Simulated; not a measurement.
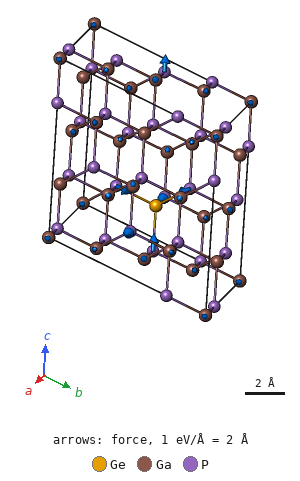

Starting geometry of a defect cell of composition Ga$_{15}$GeP$_{16}$ (cell charge +1) with the computed forces as blue arrows. The picture is a ball-and-stick view of the cell of the calculation, seen slightly off an axis.

Case: Ge on a Ga site (a), charge +1, atoms relaxed at the host's cell.

Level of theory: DFT PBE, scalar-relativistic, plane waves, PAW. (plane-wave cutoff 420 eV; k-point mesh 2 × 2 × 2; occupations gaussian; smearing width 0.01 eV; mesh shifted by (0.5, 0.5, 0.5); no spin polarisation; atoms relaxed in a fixed cell; force threshold 0.025 eV/Å; at most 45 steps)

**Is this structure relaxed? If not, where do the atoms go?**

It isn't relaxed: the largest force vector, on P atoms, is 0.48 eV/Å. The final displacements follow the starting forces only in part (cosine between the two patterns 0.85). The largest moves, 0.045 Å, are those of P atoms. Largest moves by element: P 0.045 Å, Ga 0.019 Å. Ge stays in place. The cell doesn't change. Among the contacts that change: Ge–P 2.421 → 2.375 Å, Ga–P 2.387 → 2.409 Å, Ga–P 2.379 → 2.371 Å. The energy falls by 58.0 meV per cell of the calculation in 2 geometry steps. The largest force component goes from 0.28 to 0.012 eV/Å.

Limits of the set-up: the cell is charged, on a uniform background, and energies carry no finite-size correction.

Cost: a run of the PBE relaxation behind this (32 atoms in its input) took 43 s of wall time on 4 threads of Arm Neoverse V1, with a peak memory of 1.4 GiB. Launch command: `dft run input.yaml --threads 4 --pin off --max-ram 6144MiB --backend cpu --events-out ev --progress --plain --runs-dir out`. The machine was shared, and the program was a development build.
